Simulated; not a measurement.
System: F on a slab of content GaN.

The given structure:
```yaml
crystal:
  lattice:
    - [3.18260, 0.00000, 0.00000]
    - [0.00000, 5.18540, 0.00000]
    - [0.00000, 0.00000, 23.43110]
  atoms:
    - { symbol: Ga, position: [0.00000, 0.00081, 0.36277] }
    - { symbol: N, position: [0.00000, 0.62419, 0.36277] }
    - { symbol: Ga, position: [0.50000, 0.50081, 0.40198] }
    - { symbol: N, position: [0.50000, 0.12419, 0.40198] }
    - { symbol: Ga, position: [0.50000, 0.00081, 0.48040] }
    - { symbol: N, position: [0.50000, 0.62419, 0.48040] }
    - { symbol: Ga, position: [0.00000, 0.49848, 0.51719] }
    - { symbol: N, position: [0.00000, 0.12318, 0.51830] }
    - { symbol: Ga, position: [0.00000, 0.00415, 0.60119] }
    - { symbol: N, position: [0.00000, 0.62915, 0.59857] }
    - { symbol: Ga, position: [0.50000, 0.46973, 0.62469] }
    - { symbol: N, position: [0.50000, 0.12354, 0.63527] }
```

How it was computed, with an electronic-structure code: adsorption at several starting sites on a slab cut from the named crystal, one adsorbate a surface cell, the lower planes held, the adsorption energy counts from the clean slab and the free, spin-polarised adsorbate, negative where bound, plane waves with PAW datasets, Γ-centred k mesh. Level: PBEsol, collinear spin.

crystal formula GaN; crystal space group number 186; Miller index h 1; Miller index k 0; Miller index l 0; top plane GaN; bottom plane GaN; planes 6; surface cell (1, 1); slab thickness as cut 6.43 Å; vacuum 17 Å; surface area 16.5 Å²; wave cutoff 420 eV; k mesh 8×5×1; occupations Gaussian; smearing width 0.05 eV; boundary dipole corrected; adsorbate F.

Sites are named by a rule of distances and placed in fractions of the cell vectors a and b; the slab's top layers relax too; key: 1 = top site at (0.50, 0.12); 2 = hollow site at (0.33, 0.74).

Describe the result: the adsorption energy of each starting site.

The adsorbate slid sideways from no. 1 (by 0.6 Å) and no. 2 (by 0.6 Å). Among these starts the lowest is no. 2, at −3.768 eV; no. 1 is 2.285 eV higher.

```
starting site  adsorption energy (eV)  height over highest slab atom (Å)  lateral move (Å)  dipole change (e Å)
        no. 1                  -1.483                              1.102              0.55               -0.047
        no. 2                  -3.768                              1.556              0.64               -0.280
```

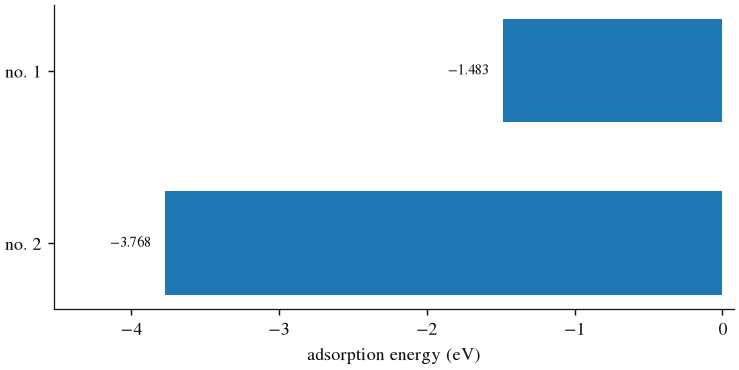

Caveats: odd k mesh can miss points on the zone edge; xc potential rough in thin density.

Run times: 3 timed runs behind this (PBEsol relaxation; inputs of 12 to 13 atoms) needed 2.9 to 12 min of wall time each, on 2 threads of AMD EPYC 7R32 (Zen 2) or Arm Neoverse V1. Launch command: `dft run input.yaml --threads 2 --pin off --max-ram 5120MiB --backend cpu --events-out ev --progress --plain --runs-dir out`. The hosts were shared, and the program was a development build.
